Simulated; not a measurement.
Here is a crystal structure:

```
Pb S
1.0
     5.91811    0.00000    0.36296
     0.00000    5.92919    0.00000
    -0.36420    0.00000    5.93878
Pb S
4 4
Direct
  0.00002 0.50000 0.49993
  0.50002 0.00000 0.49993
  0.49998 0.50000 0.00007
  0.99998 0.00000 0.00007
  0.00003 0.00000 0.49972
  0.49997 0.00000 0.00028
  0.50003 0.50000 0.49972
  0.99997 0.50000 0.00028
```

### Characterise the structure given above.

The compound is PbS. Strictly the space group is I4/mmm (No. 139, within 0.01 Å). It is a distorted form of a face-centred cubic structure, space group Fm-3m (No. 225) within 0.25 Å: rock salt (NaCl type). Content of the cell: 4 Pb, 4 S (Z = 4). Pb is coordinated by six S in an octahedral arrangement at 2.96 to 2.98 Å. The coordination shell of S holds six Pb in an octahedral arrangement at 2.96 to 2.98 Å. The bonds build a three-dimensional framework.

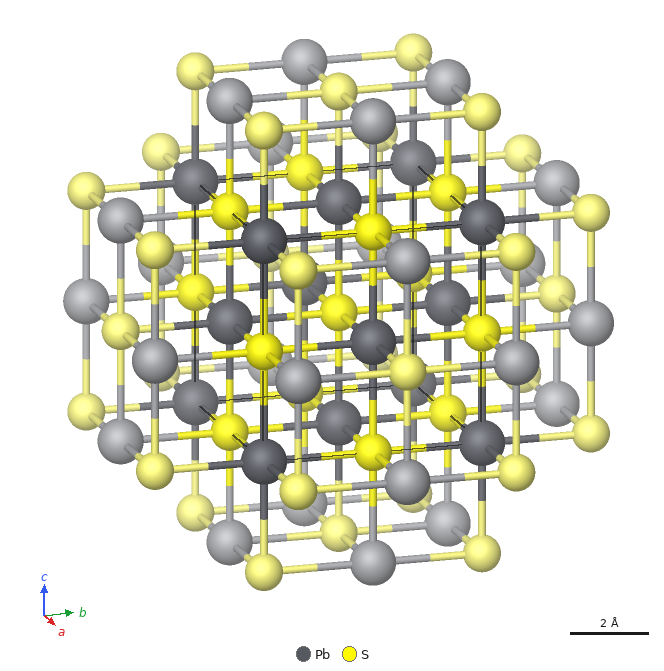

View slightly off an axis, drawn as a ball-and-stick model. The box is the drawn cell (a repeat of the simulation cell); atoms on or close to its faces, edges and corners are drawn wherever they repeat. Atoms just outside the outline that bond to atoms inside are added, in fainter colours. Colours: lead dark grey, sulfur yellow.

Origin of the cell: a structure as deposited in the Crystallography Open Database. This is the structure after a relaxation with the program, DFT PBE+D3(BJ), scalar-relativistic, plane waves, PAW.

Time and hardware: a run of the PBE+D3(BJ) cell relaxation behind this (4 atoms in its input) needed 14 min of wall time on one thread of Arm Neoverse V1. Launch command: `dft run input.yaml --threads 1 --pin off --max-ram 2560MiB --backend cpu --events-out ev --progress --plain --runs-dir out`. The host was shared, so the time is rough. The program was a development build.
